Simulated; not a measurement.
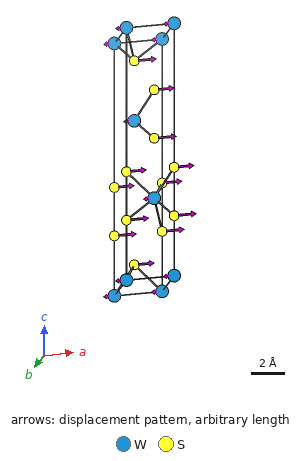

Lattice vibrations of a crystal of WS₂ relaxed at 18 GPa, at the zone centre. The optical levels lie at 328 (×2), 374 (×2), 453, 469 cm⁻¹. One mode is drawn. The purple arrows give the relative displacements of the atoms. Style: ball-and-stick. Shown: the conventional cell (3 times the calculation's cell), from a free direction. Lengths and directions refer to the drawn axes.

Level of theory: DFT PBEsol, scalar-relativistic, plane waves, PAW. (plane-wave cutoff 420 eV; k-point mesh 12 × 12 × 12; occupations gaussian; smearing width 0.01 eV; target pressure 18 GPa; no spin polarisation)

Frequencies are those without the non-analytic (LO–TO) term.

Question: Which of these frequencies is the drawn mode's?

Answer: The level at 374 cm⁻¹. This is the E mode (doubly degenerate; one member of the set is drawn), optical level 2 of 4, counted from below, infrared- and Raman-active by symmetry. All motion is along a; the kinetic energy is shared as S 74 %, W 26 %.

Limits of the set-up: without a dispersion correction the spacing of layers or molecules that only dispersion holds together is unreliable.

The PBEsol phonon run behind this took 3.2 min on one thread of Intel Xeon 6975P-C (Granite Rapids), with a peak memory of 1.4 GiB. The command was `dft run input.yaml --threads 1 --pin off --max-ram 3072MiB --backend cpu --events-out ev --progress --plain --runs-dir out`. The host was shared with other jobs. The program was a development build.
